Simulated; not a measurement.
Read the following structure.

```xyz
9
Lattice="3.2374 0.0000 0.0000 -1.6187 2.8036 0.0000 0.0000 0.0000 19.4208" Properties=species:S:1:pos:R:3 pbc="T T T"
Mo    0.0000    0.0000    0.0044
S     0.0000    1.8691    4.9501
S     1.6187    0.9345    1.5320
Mo    1.6187    0.9345    6.4780
S     0.0000    0.0000   11.4237
S     0.0000    1.8691    8.0057
Mo    0.0000    1.8691   12.9516
S     1.6187    0.9345   17.8973
S     0.0000    0.0000   14.4793
```

Question: What crystal do these data define?

Answer: Formula: MoS₂. The structure has R3m (No. 160) symmetry and a rhombohedral (trigonal R) lattice. In the cell are 3 Mo, 6 S, which makes 3 formula units. About every Mo there are six S in a trigonal prismatic arrangement at 2.41 Å. The coordination shell of S holds three Mo in a trigonal pyramidal arrangement at 2.41 Å. Some metal-metal contacts may not be counted. The contacts within bonding distance build MoS2 layers parallel to (001).

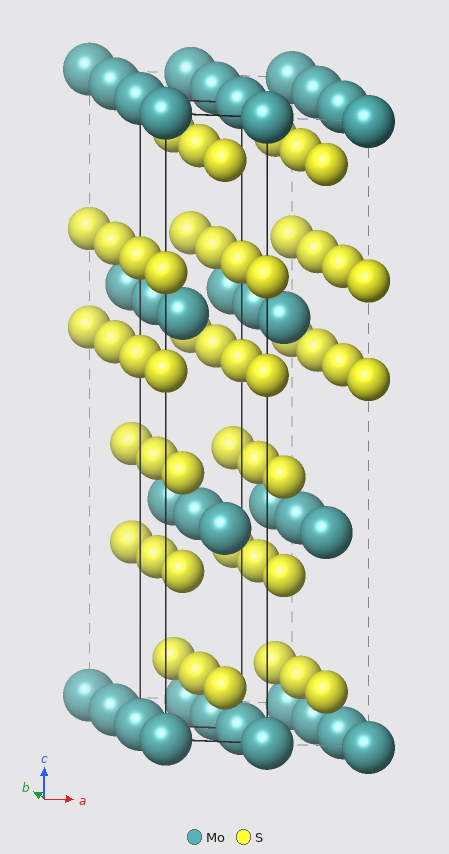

We look at a spheres-only model of the crystal slightly off an axis. The drawing covers 2×3×1 cells, and the solid lines enclose one conventional unit cell.

Its origin is a structure listed in the Materials Project. Later steps of the study changed the cell or its atoms. The atoms were relaxed in a fixed cell with DFT PBEsol, scalar-relativistic, plane waves, PAW.

At this level of theory the cell isn't at rest (stretched, at -5 GPa), so its distances can differ from those at equilibrium, the more so the softer the solid.

Cost: the PBEsol relaxation behind this (9 atoms in its input) took 97 s of wall time on one thread of Arm Neoverse V2, with a peak memory of 0.52 GiB. Command: `dft run input.yaml --threads 1 --pin off --max-ram 2560MiB --backend cpu --events-out ev --progress --plain --runs-dir out`. The host was shared, so the time is rough. The program was a development build.
